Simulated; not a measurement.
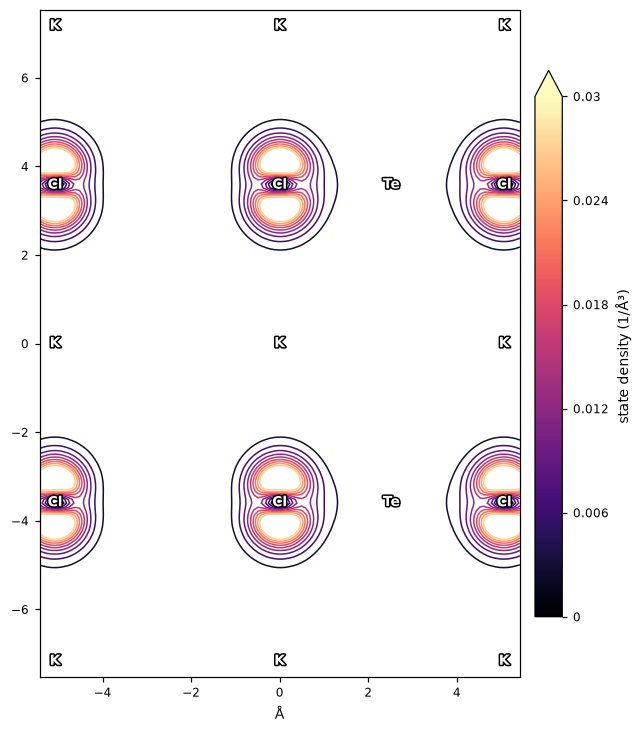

Figure 1: K₂TeCl₆. Density of the Kohn–Sham states from −2.0 to −1.0 eV about the valence-band maximum (the middle third of the upper valence band), scaled to one electron a cell: a map on the (110) plane of the conventional cell.

Space group Fm-3m. Spin-orbit coupling, left out here, splits and shifts the levels of such heavy elements, by tenths of an eV up to several eV.

Method: DFT PBE, scalar-relativistic, plane waves, PAW.

Core electrons are frozen (PAW), so the fields are smoothed inside the atomic spheres.

```
CELL_PARAMETERS angstrom
10.13994 0.00000 0.00000
0.00000 10.13994 0.00000
0.00000 0.00000 10.13994
ATOMIC_POSITIONS crystal
K 0.25000 0.25000 0.25000
K 0.75000 0.75000 0.25000
K 0.75000 0.25000 0.75000
K 0.25000 0.75000 0.75000
K 0.75000 0.25000 0.25000
K 0.25000 0.75000 0.25000
K 0.25000 0.25000 0.75000
K 0.75000 0.75000 0.75000
Te 0.00000 0.00000 0.00000
Te 0.50000 0.50000 0.00000
Te 0.50000 0.00000 0.50000
Te 0.00000 0.50000 0.50000
Cl 0.00000 0.00000 0.25000
Cl 0.50000 0.50000 0.25000
Cl 0.50000 0.00000 0.75000
Cl 0.00000 0.50000 0.75000
Cl 0.50000 0.00000 0.25000
Cl 0.00000 0.50000 0.25000
Cl 0.00000 0.00000 0.75000
Cl 0.50000 0.50000 0.75000
Cl 0.00000 0.25000 0.00000
Cl 0.50000 0.75000 0.00000
Cl 0.50000 0.25000 0.50000
Cl 0.00000 0.75000 0.50000
Cl 0.75000 0.00000 0.00000
Cl 0.25000 0.50000 0.00000
Cl 0.25000 0.00000 0.50000
Cl 0.75000 0.50000 0.50000
Cl 0.50000 0.25000 0.00000
Cl 0.00000 0.75000 0.00000
Cl 0.00000 0.25000 0.50000
Cl 0.50000 0.75000 0.50000
Cl 0.25000 0.00000 0.00000
Cl 0.75000 0.50000 0.00000
Cl 0.75000 0.00000 0.50000
Cl 0.25000 0.50000 0.50000
```

**Describe these states.**

Löwdin projections on the PAW files' atomic orbitals give Cl 3p (over 95 %).
- In space (atomic cells sized by Bader volumes) the density divides as Cl over 95 %, K little and Te little.
- It nearly vanishes midway along the shortest Cl–K contact.

Of two timed runs behind this (inputs of 9 atoms), the shorter needed 7.9 s of wall time and the longer 37 s, on 2 threads of Arm Neoverse N1. Launch command: `dft run input.yaml --threads 2 --pin off --max-ram 4096MiB --backend cpu --events-out ev --progress --plain --runs-dir out`. The hosts were shared, so the times are rough. The program was a development build.
